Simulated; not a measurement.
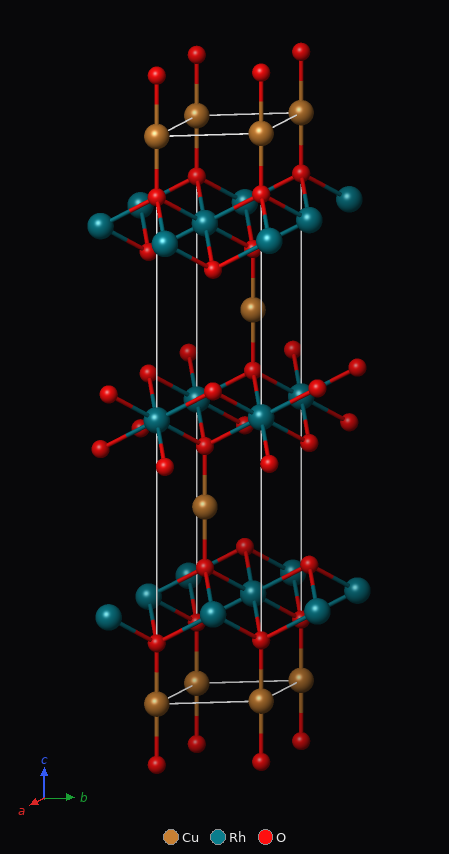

View slightly off an axis, drawn as a ball-and-stick model. The frame is the conventional unit cell; atoms at its boundary are shown with their periodic copies. The first bonded neighbours in the surrounding cells are also shown.

CuRhO2, delafossite (3R) type, space group R-3m (No. 166), a = 3.069 Å, b = 3.069 Å, c = 16.934 Å, α = 90.00°, β = 90.00°, γ = 120.00°. The cell started as a structure listed in the Materials Project. The cell was then strained or its atoms displaced on purpose. The program was used for an electronic-structure calculation on it.

This one geometry was computed with an electronic-structure code (DFT, plane waves, PAW) at three levels of theory: r2SCAN, HSE06 and PBE. It was relaxed with r2SCAN and then strained.

> Which level gives the highest pressure at this volume, and what does that say about its equilibrium volume?

Highest: PBE (8.2 GPa), which points to the largest equilibrium volume. Lowest, with the smallest volume: HSE06 (1.8 GPa). Levels within 0.5 GPa of each other can't be told apart.

> How does the band gap change with the level of theory?

PBE: a gap of 0.71 eV, indirect; r2SCAN: a gap of 1.02 eV, indirect; HSE06: a gap of 2.28 eV, indirect.

> Collect the results in a table.

| level | cutoff (eV) | k-mesh of the run's cell | gap (eV) | pressure (GPa) |
| --- | --- | --- | --- | --- |
| r2SCAN | 500 | 10×10×10 | 1.02 | 3.2 |
| HSE06 | 420 | 6×6×6 | 2.28 | 1.8 |
| PBE | 420 | 10×10×10 | 0.71 | 8.2 |

Gaps are taken on the k-mesh or band path of each run.

Wall times with 4 atoms in the input: PBE single point, 2.1 s; r2SCAN single point, 5.1 s; HSE06 single point, 75 s. They ran on 4 threads of Arm Neoverse V2. Launch command: `dft run input.yaml --threads 4 --pin off --max-ram 4608MiB --backend cpu --events-out ev --progress --plain --runs-dir out`. The times give a sense of scale, and aren't a controlled comparison. The hosts were shared, so the times are rough. The program was a development build.
